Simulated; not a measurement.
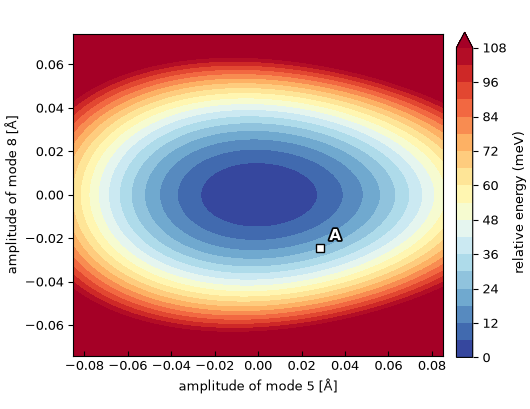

PtSe2 (P-3m1, No. 164; 3 atoms in the cell). The energy is mapped over two normal modes frozen in (zone-centre modes of the 3-atom cell of this scan). Coordinates scanned: (1) amplitude of mode 5 (169 cm⁻¹), largest displacement; (2) amplitude of mode 8 (228 cm⁻¹), largest displacement. Nothing is relaxed (the cell and all other modes fixed). The grid has 7 × 7 points; 28 points were computed and 21 follow by symmetry. Points are written as (first, second). Energies are in meV per cell, from the lowest grid point. Computed with DFT LDA+D3(BJ), scalar-relativistic, plane waves, PAW. Settings: cutoff 420 eV, k-mesh 12×12×10 in the order of the run's cell vectors, gaussian smearing 0.15 eV, no spin polarisation.

Drawn: filled contours, one colour for all values above the top of the scale, the point A. Between grid points the surface is interpolated.

Question: Is A at rest? If not, where is it pushed?

Answer: A, at (0.028 Å, −0.025 Å), is not a stationary point. The computed force is 460 meV for each Å towards smaller values of the first coordinate and 1400 meV for each Å towards larger values of the second coordinate.

PAW datasets: the set soft_1.

Time and hardware: the run behind this (3 atoms in its input) took 27 min of wall time on one thread of Arm Neoverse V1. Launch command: `dft run input.yaml --threads 1 --pin off --max-ram 2048MiB --backend cpu --events-out ev --progress --plain --runs-dir out`. The host was shared with other jobs. The program was a development build.
